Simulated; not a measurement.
```xyz
35
Lattice="-3.9364 3.9364 -3.9364 7.8729 3.9364 0.0000 0.0000 -7.8729 -3.9364" Properties=species:S:1:pos:R:3 pbc="T T T"
Sr    0.0000    0.0000   -3.9364
Sr    0.0000    3.9364   -3.9364
Sr    0.0000   -3.9365   -3.9364
Sr    3.9364   -3.9364   -3.9364
Sr    3.9365    0.0000   -3.9364
Sr    3.9364    3.9365   -3.9364
Sr    0.0000    0.0000    0.0000
Ti    1.9682   -1.9682   -1.9682
Ti    1.9682    1.9682   -1.9682
Ti   -1.9682   -1.9683   -5.9047
Ti    1.9682   -1.9682   -5.9047
Ti    1.9683    1.9682   -5.9047
Ti    5.9046    1.9683   -1.9682
Ti   -1.9682    1.9682   -1.9682
O    -1.9682    0.0000   -5.9047
O     1.9682    0.0000   -1.9682
O    -1.9682   -3.9364   -5.9047
O     1.9682    3.9364   -1.9682
O     1.9683    0.0000   -5.9047
O     5.9046    0.0000   -1.9682
O     5.9047    3.9364   -1.9682
O    -1.9682    1.9682   -3.9364
O     1.9682   -5.9047   -3.9364
O    -1.9682   -1.9682   -3.9364
O     1.9682   -1.9683   -3.9364
O     1.9682    1.9683   -3.9364
O     1.9683    5.9047   -3.9364
O     5.9046   -1.9682   -3.9364
O     3.9364   -1.9682   -1.9682
O     3.9365    1.9682   -1.9682
O     0.0000   -1.9682   -5.9047
O     3.9364   -1.9682   -5.9047
O     3.9364    1.9682   -5.9047
O     0.0000   -1.9682   -1.9682
O     0.0000    1.9682   -1.9682
```

Space group Pm-3m; a cell that goes back to a database of computed crystals (as listed there, or changed since), not necessarily the ambient phase; computed without spin polarisation.

Method: DFT PBE, scalar-relativistic, plane waves, PAW.

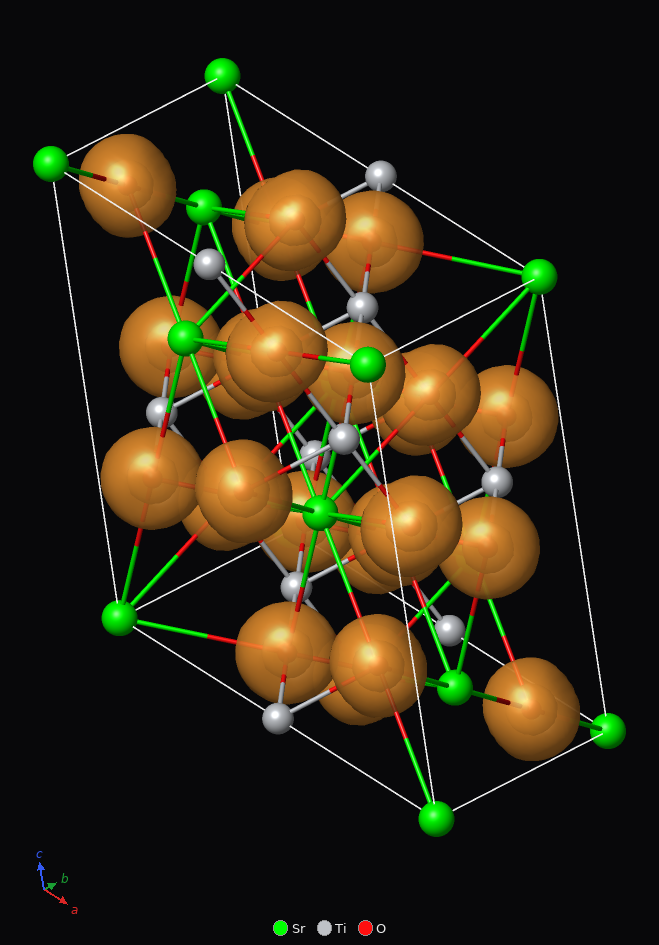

SrTiO₃. Isosurface of the electron localisation function at 0.75 (orange), seen slightly off an axis. Core shells and regions of very low density are left out. Sticks mark near contacts.

Core electrons are frozen (PAW), and the valence fields are smoothed inside the atomic spheres.

> Where are the electrons localised?

The ELF exceeds this value in 21 regions wrapped around O (the valence shell of each), counted in one cell of 35 atoms. Any copies at cell faces, edges or corners count once. Profiles from the grid: Ti–O (1.97 Å): the ELF peaks at about 0.80 in the valence shell of O, 0.6 Å from its nucleus, and is about 0.20 at the midpoint; no localised pair shows between them. Sr–O (2.78 Å): the ELF is about 0.05 at the midpoint; a largely ionic contact.

> Does the calculation give a band gap?

It is gapped, with a Kohn–Sham gap of 1.9 eV on the k-point mesh (the band edges may lie off the mesh, which would make the gap smaller).

Cost: the PBE single point behind this (35 atoms in its input) took 8.6 s of wall time on 8 threads of Arm Neoverse V1, with a peak memory of 2.2 GiB. Launch command: `dft run input.yaml --threads 8 --pin off --max-ram 16384MiB --backend cpu --events-out ev --progress --plain --runs-dir out`. The host was shared, so the time is rough. The program was a development build.
